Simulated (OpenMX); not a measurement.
**Mo2N: 7 runs along one coordinate**

System: Mo2N (I4₁/amd, 6 atoms in the cell).
Method: Kohn-Sham DFT of a periodic cell, LDA, OpenMX 2013 LDA set, no spin polarisation (OpenMX 3.8.5).

The 7 runs differ only in the geometry, by an even scaling of the cell at fixed fractional positions. The structure derives from an entry of the Crystallography Open Database.

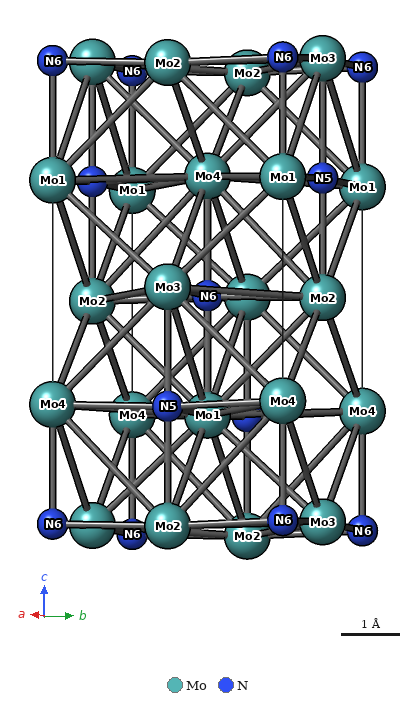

Figure 1. The structure of run 4 (ball-and-stick view of the cell 2 times as large as that of the calculation, set on its symmetry axes, seen at an oblique angle; atoms are numbered from 1 in the order of the input). An atom can appear more than once, as a periodic image.

## Input of run 4
```
System.CurrrentDirectory             ./
System.Name                          Mo2N
DATA.PATH                            ./DFT_DATA13
level.of.stdout                      1
level.of.fileout                     1
Species.Number                       2
<Definition.of.Atomic.Species
  Mo  Mo7.0-s3p2d2           Mo_CA13
  N   N6.0-s2p2d1            N_CA13
Definition.of.Atomic.Species>

Atoms.Number                         6
Atoms.SpeciesAndCoordinates.Unit     FRAC
<Atoms.SpeciesAndCoordinates
    1  Mo    0.7420000000    0.7420000000    0.0000000000   7.000  7.000
    2  Mo    0.4920000000    0.9920000000    0.5000000000   7.000  7.000
    3  Mo    0.0080000000    0.5080000000    0.5000000000   7.000  7.000
    4  Mo    0.2580000000    0.2580000000    0.0000000000   7.000  7.000
    5  N     0.7500000000    0.2500000000    0.5000000000   2.500  2.500
    6  N     0.0000000000    0.0000000000    0.0000000000   2.500  2.500
Atoms.SpeciesAndCoordinates>

Atoms.UnitVectors.Unit               Ang
<Atoms.UnitVectors
    -2.1000000000    2.1000000000    4.0000000000
     2.1000000000   -2.1000000000    4.0000000000
     2.1000000000    2.1000000000   -4.0000000000
Atoms.UnitVectors>

scf.XcType                           LDA
scf.SpinPolarization                 off
scf.ElectronicTemperature            580.226
scf.energycutoff                     400.0
scf.maxIter                          100
scf.EigenvalueSolver                 band
scf.Kgrid                            9 9 9
scf.Mixing.Type                      rmm-diisk
scf.Init.Mixing.Weight               0.05
scf.Min.Mixing.Weight                0.001
scf.Max.Mixing.Weight                0.3
scf.Mixing.History                   25
scf.Mixing.StartPulay                8
scf.criterion                        1.0e-8
scf.stress.tensor                    on
MD.Type                              nomd
Band.dispersion                      on
Band.Nkpath                          11
<Band.kpath
   12   0.000000  0.000000  0.000000    0.000000  0.000000  0.500000  G X
    4   0.000000  0.000000  0.500000   -0.137813  0.137813  0.500000  X Y
    6  -0.137813  0.137813  0.500000   -0.318906  0.318906  0.318906  Y S
   11  -0.318906  0.318906  0.318906    0.000000  0.000000  0.000000  S G
    9   0.000000  0.000000  0.000000    0.500000  0.500000 -0.500000  G Z
    6   0.500000  0.500000 -0.500000    0.318906  0.681094 -0.318906  Z S1
    5   0.318906  0.681094 -0.318906    0.000000  0.500000  0.000000  S1 N
    9   0.000000  0.500000  0.000000    0.250000  0.250000  0.250000  N P
    6   0.250000  0.250000  0.250000    0.500000  0.500000 -0.137813  P Y1
    9   0.500000  0.500000 -0.137813    0.500000  0.500000 -0.500000  Y1 Z
    4   0.000000  0.000000  0.500000    0.250000  0.250000  0.250000  X P
Band.kpath>
```

Command:
```bash
openmx Mo2N.dat -nt 1 > Mo2N.std
```

Run 2 has the same physical settings and fractional positions; its lattice vectors (Å) are:
```
  -2.071618    2.071618    3.945939
   2.071618   -2.071618    3.945939
   2.071618    2.071618   -3.945939
```

## Results, with one run withheld

```csv
run,volume per atom (Å³),"free energy per atom, from the lowest run given (meV)"
1,11.054,65.36
2,11.290,?
3,11.525,9.50
4,11.760,0.00
5,11.995,1.13
6,12.230,11.76
7,12.466,30.93
```

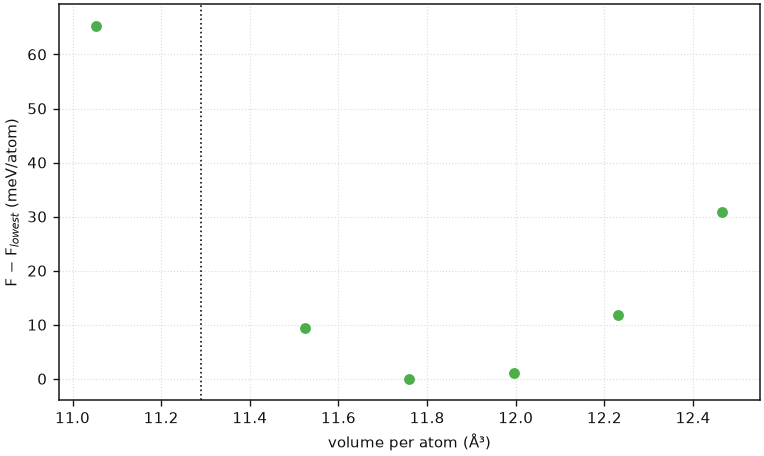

Figure 2. Free energy per atom of the runs given; the dotted line marks run 2.

Fit the runs given and predict run 2.

A cubic polynomial in V^(−2/3) (the Birch–Murnaghan form), fitted to the 6 runs given, misses them by at most 0.02 meV per atom. With x = V^(−2/3) − 0.19269 Å⁻², it reads F = −0.66715 + 472.92 x + 7.84e+05 x² + 1.0325e+06 x³ (meV per atom). At run 2 it gives 30.75 meV per atom, and the run itself gives 30.84. The fit has its minimum at 11.850 Å³ per atom, where V d²F/dV² gives 348 GPa. Cell shape and fractional positions are held, so this is the stiffness under even scaling; the relaxed bulk modulus wasn't computed.

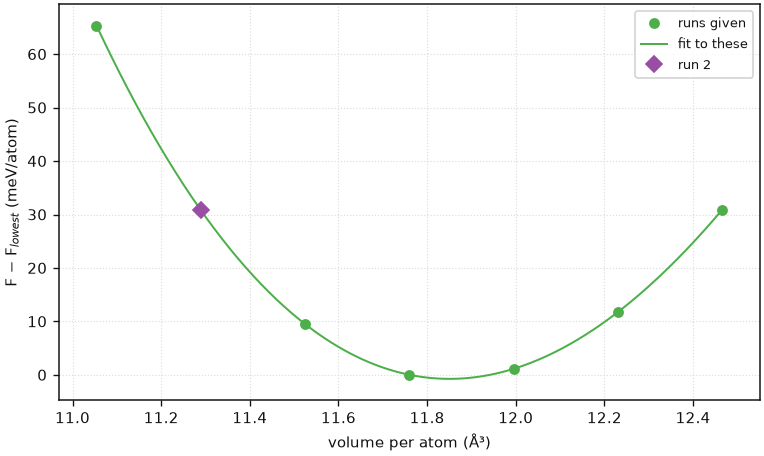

Figure 3. The fit and the withheld run.

## Some lines of the output (run 2)
```
[...]
  Cell_Volume =    457.115883914224 (Bohr^3)
        Total energy (Hartree) at MD = 1
   kloop=0
   kloop=1
   kloop=364
```

Notes: With a small basis of atomic orbitals these values can differ much from converged plane-wave results.

Wall time of the runs with 6 atoms in the input: LDA single point (6 runs), 6.7 to 8.7 min each; LDA band structure, 8 min. They ran on one thread of AMD EPYC 7R43 (Zen 3). The times give a sense of scale, and aren't a controlled comparison. The hosts were shared with other jobs.
